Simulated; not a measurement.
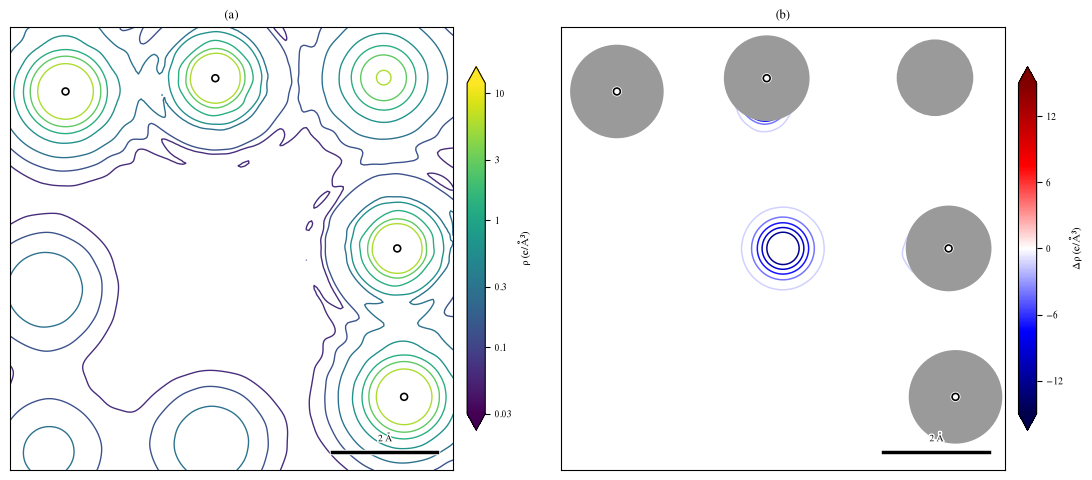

A point defect in GeSb2Te4, in a 56-site supercell (relaxed): (a) valence pseudo-density and (b) its difference from the perfect crystal, on a plane through the defect site (centre) and two of its neighbours; periodic copies of the defect may show near the edges. Circles mark nuclei; grey discs cover the cores in (b).

Host space group R3m; k mesh 2×1×1, Gaussian smearing of 0.05 eV; spin-polarised. The host cell comes from a database of computed structures, not from a measurement. Periodic copies of the defect are only 8.6 Å apart, so its states may overlap. The defect started at one place with small seeded moments; other sites and spin states weren't tried.

Theory: DFT PBE, scalar-relativistic, plane waves, PAW.

> Which defect is it: interstitial Li, a germanium vacancy or a tellurium vacancy?

A tellurium vacancy: the site holds no atom, and the density that its bonds or shells gave is missing. Counted by group (filled d shells left out), the cell holds 6 valence electrons fewer than the perfect one, and no moment.

Time and hardware: 3 timed runs behind this (inputs of 55 to 56 atoms) took 28 s to 3.8 min of wall time each, on 8 threads of Intel Xeon 6975P-C (Granite Rapids). The machines were shared, so the times are rough. The program was a development build.
